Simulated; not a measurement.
# Calculations on SiO₂

Part 1: Relaxation

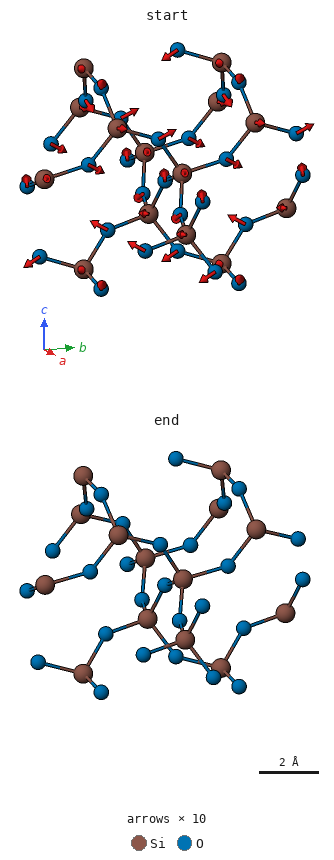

The structure of crystalline SiO$_{2}$ (set up in P4_32_12) before (top) and after (bottom) a relaxation, at one scale. The red arrows give the displacements (the part carried along by the change of the cell is left out), 10 times their true length.

The picture is a ball-and-stick view of the atoms within 5.0 Å of the atom that moves most (axes of the cell of the calculation), seen slightly off an axis.

Case: biaxial strain in the a-b plane of -1.5 %; c and atoms relaxed.

Theory: DFT LDA, scalar-relativistic, plane waves, PAW. Settings: plane-wave cutoff 420 eV; k-point mesh 6 × 6 × 4; occupations gaussian; smearing width 0.02 eV; no spin polarisation; cell relaxed at fixed a, b, gamma; force threshold 0.008 eV/Å; at most 40 steps.

Summarise the run.

Answer. After 8 accepted moves (11 points after the start) the energy has fallen by 5.8 meV per atom. The largest force component goes from 0.62 to under 0.0001 eV/Å. Pressure: 3.89 GPa at the start and 0.47 GPa at the end. The SCF was repeated 3 times at an unchanged geometry on a basis and grid sized afresh for the cell, which shifted the energy by 0.8 meV per atom at most. The largest moves relative to the cell, 0.072 Å, are those of O atoms. By element the largest moves are O 0.072 Å, Si 0.042 Å. The volume changes by −1.6 %, with a = b unchanged at 4.874 Å, c 6.940 → 6.827 Å (−1.6 %). Near-neighbour distances that change, for instance: O–Si 1.587 → 1.608 Å. Among the angles between lasting bonds that change: Si–O–Si 143.8° → 140.9°. The space group stays P4_32_12 (No. 96).

Part 2: Relaxation

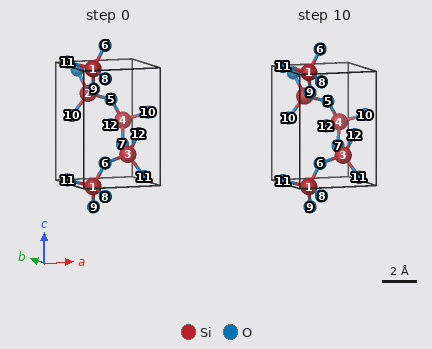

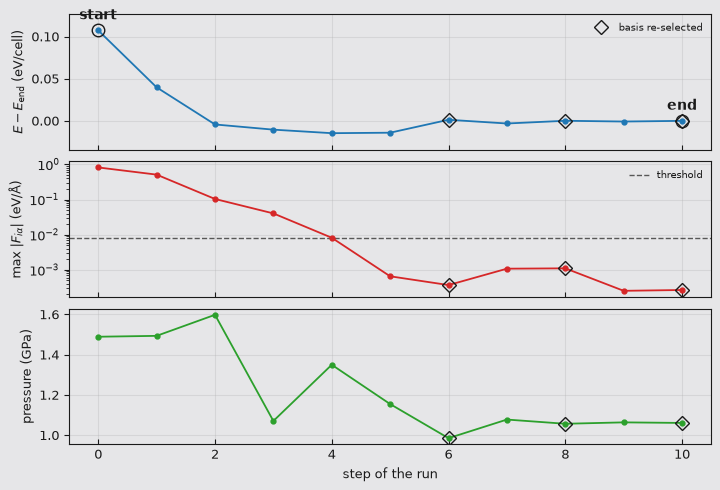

First and last geometry of a relaxation of solid SiO₂ (set up in P4_32_12), with the history of the run. The picture is a ball-and-stick view of the cell of the calculation, seen slightly off an axis.

Case: biaxial strain in the a-b plane of -3.0 %; c and atoms relaxed.

All numbers below come from an electronic-structure code, DFT LDA, scalar-relativistic, plane waves, PAW.

Input file:
```yaml
crystal:
  lattice:
    - [4.7998953558, 0.0, 0.0]
    - [0.0, 4.7998953558, 0.0]
    - [0.0, 0.0, 7.0021102017]
  atoms:
    - { symbol: Si, position: [0.1900032494, 0.1900032494, 0.0] }
    - { symbol: Si, position: [0.3099967506, 0.6900032494, 0.75] }
    - { symbol: Si, position: [0.6900032494, 0.3099967506, 0.25] }
    - { symbol: Si, position: [0.8099967506, 0.8099967506, 0.5] }
    - { symbol: O, position: [0.6250116229, 0.7350850332, 0.6878640091] }
    - { symbol: O, position: [0.3749883771, 0.2649149668, 0.1878640091] }
    - { symbol: O, position: [0.7350850332, 0.6250116229, 0.3121359909] }
    - { symbol: O, position: [0.2350850332, 0.8749883771, 0.9378640091] }
    - { symbol: O, position: [0.2649149668, 0.3749883771, 0.8121359909] }
    - { symbol: O, position: [0.1250116229, 0.7649149668, 0.5621359909] }
    - { symbol: O, position: [0.8749883771, 0.2350850332, 0.0621359909] }
    - { symbol: O, position: [0.7649149668, 0.1250116229, 0.4378640091] }
basis:
  ecutwfc: 420
kpoints:
  mp_grid: { grid: [6, 6, 4] }
hamiltonian:
  xc: lda
scf:
  occupations: { method: gaussian, width: 0.02 }
output:
  forces: true
  stress: true
  eigenvalues: true
  write_density: true
  write_potential: true
  elf: true
  volumetric_format: npy
relax:
  adjacent_minimum: "off"
  f_tol: 0.008
  max_steps: 40
  cell: { stress_tol: 0.015, fix: [a, b, gamma] }
```

Launched with:
```bash
dft run input.yaml --threads 2 --pin off --max-ram 5120MiB --backend cpu --events-out ev --progress --plain --runs-dir out
```

Question: Read the history and describe the run.

Answer: It converged. The largest moves relative to the cell, 0.064 Å, are those of 8 atoms (O5, O6, O7, O8 and others). O6 goes roughly along [−3 1 1]. Largest moves by element: O 0.064 Å, Si 0.038 Å. The drawn cell changes as follows: a = b unchanged at 4.800 Å, c 7.002 → 6.790 Å (−3.0 %); the volume changes by −3.0 %. Near-neighbour distances that change, for instance: Si1–O11 1.588 → 1.608 Å, Si1–O6 1.627 → 1.611 Å. Bond angles that change, for instance: Si1–O8–Si2 140.4° → 138.1°. The space group stays P4_32_12 (No. 96). The energy falls by 0.107 eV per cell of the calculation in 7 accepted moves (10 points after the start). Largest force component: 0.82 eV/Å at the start, 0.00027 eV/Å at the end. Pressure: 1.49 GPa at the start and 1.06 GPa at the end. The SCF was repeated 3 times at an unchanged geometry on a basis and grid sized afresh for the cell, which shifted the energy by 15.4 meV per cell of the calculation at most. The run took 74 s on 2 threads of Intel(R) Xeon(R) 6975P-C (Granite Rapids), with other jobs on the host, peak memory 0.54 GiB.

```tsv
step	E − E(0), meV/atom	largest force component, eV/Å	pressure, GPa	volume, Å³/atom	note
0	0.00	0.8176	1.49	13.443	
1	-5.63	0.5113	1.49	13.345	
2	-9.30	0.1038	1.60	13.193	
3	-9.82	0.0403	1.07	13.163	
4	-10.17	0.0082	1.35	13.103	
5	-10.12	0.0007	1.15	13.114	
6	-8.84	0.0004	0.99	13.114	same geometry, new basis
7	-9.21	0.0011	1.08	13.052	
8	-8.94	0.0011	1.06	13.052	same geometry, new basis
9	-9.01	0.0003	1.06	13.037	
10	-8.95	0.0003	1.06	13.037	same geometry, new basis
```

Part 3: A change

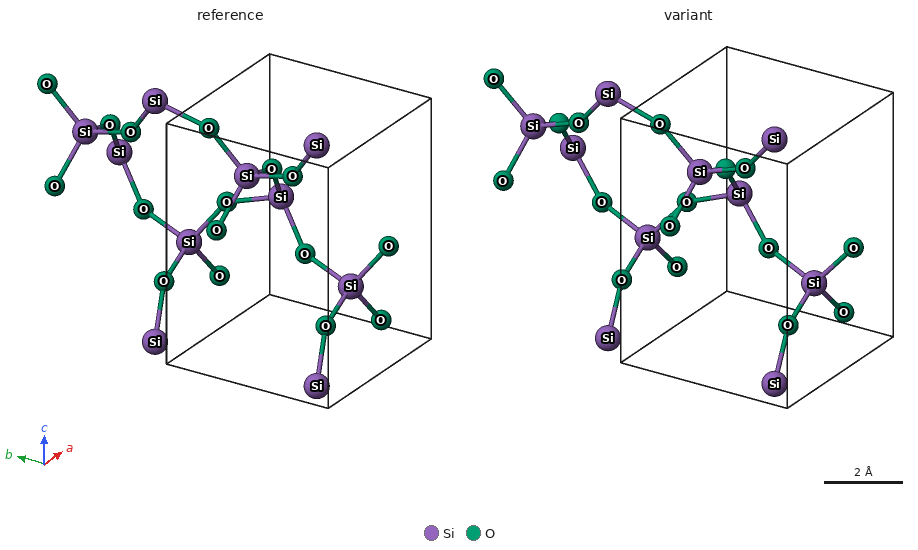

Left: a crystal of SiO2 (set up in P4_32_12). Right: the same structure after one change, at the same scale. A ball-and-stick model of the cell of the calculation, repeated 1 × 2 × 1 with one cell outlined, seen from a free direction.

Method: DFT LDA, scalar-relativistic, plane waves, PAW. (plane-wave cutoff 420 eV; k-point mesh 6 × 6 × 4; occupations gaussian; smearing width 0.02 eV; no spin polarisation)

Q: Which change leads from the left to the right?

A: Biaxial strain in the a–b plane, +3.0 %, is applied. The c axis and the atoms are relaxed.

Q: How do the computed properties respond?

A: It costs 3.7 meV per atom. The pressure goes from 0.0 to −0.8 GPa. The principal stresses (compression positive) are 0.0 GPa along c and −1.3 GPa across it. The drawn cell changes as follows: a = b 4.948 → 5.097 Å (+3.0 %), c 6.878 → 6.985 Å (+1.5 %); the volume changes by +7.7 %. The largest moves relative to the cell, 0.17 Å, are those of O atoms. Largest moves by element: O 0.17 Å, Si 0.10 Å. The space group stays P4_32_12 (No. 96).
